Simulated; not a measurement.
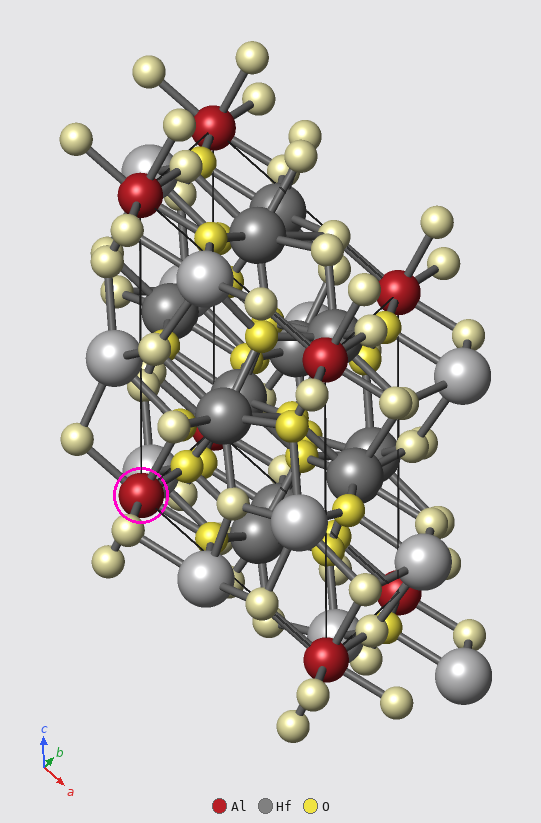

Ball-and-stick model, viewed slightly off an axis. The frame is the cell (the run's own, in a reduced setting); atoms at its boundary are shown with their periodic copies. Outside the box, the atoms bonded to those within are drawn, in fainter colours.

Cell parameters: a = 6.73 Å, b = 7.29 Å, c = 7.29 Å, α = 90.75°, β = 116.39°, γ = 116.39°.

The composition is Hf₇AlO₁₆.

**How many neighbours does Hf have, and of what kind?**

Seven O at about 2.0 to 2.5 Å. Not all metal-metal contacts are counted.

**Identify the circled atom and its coordination.**

It is the only aluminium atom in the cell, bonded to six O in a distorted octahedral arrangement at about 1.9 to 2.1 Å.

**How far does the bonding extend?**

The bonds build a three-dimensional framework.

The model was built from a structure as deposited in the Crystallography Open Database, repeated into a supercell with a point defect put in. The atoms were relaxed in a fixed cell with the program, DFT, PBE, plane-wave PAW, scalar-relativistic.

Cost: the run behind this (24 atoms in its input) took 22 min on 4 threads of Arm Neoverse N1, with a peak memory of 2.2 GiB. Launch command: `dft run input.yaml --threads 4 --pin off --max-ram 10240MiB --backend cpu --events-out ev --progress --plain --runs-dir out`. The host was shared with other jobs. The program was a development build.
